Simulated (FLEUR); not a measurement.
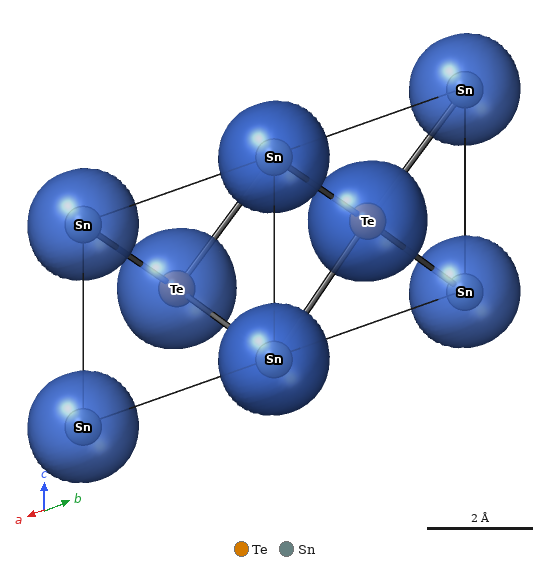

The picture shows: SnTe. Isosurface of the electron density at 0.4 e/Å³ (blue), seen along [110]. Sticks mark near contacts.

Space group P1; changed on purpose from its base cell (atoms moved at random by about 0.05 A).

Computed with FLEUR, Kohn-Sham DFT of a periodic cell, PBEsol, all-electron.

```
Te Sn
1.0
    -3.15085    6.30170   -3.15085
    -3.15085    0.00000    3.15085
     3.15085    0.00000    3.15085
Te Sn
2 2
Direct
  0.51041 0.00000 0.51045
  0.01041 0.50000 0.51045
  0.00229 0.00130 0.99023
  0.50229 0.50130 0.99023
```

> How is the density connected at this value?

At this value the density breaks into separate islands. It bridges none of the near contacts. It is pinched off along the sampled Sn–Te (3.10 Å) and Sn–Te (3.19 Å) contacts. On the grid the lowest density along these lines, outside the cores, is 0.24 e/Å³ (Sn–Te, 3.10 Å) and 0.21 e/Å³ (Sn–Te, 3.19 Å).

> Does the calculation give a band gap?

It is gapped, with a Kohn–Sham gap of 0.67 eV on the k-point mesh (the band edges may lie off the mesh, which would make the gap smaller).

Timing: a run of the PBEsol single point behind this (2 atoms in its input) took 30 min on one thread of AMD EPYC 7R43 (Zen 3). The command was `inpgen -f crystal.txt -profile fastHighL; fleur_MPI`. The host was shared with other jobs, which can slow a run.
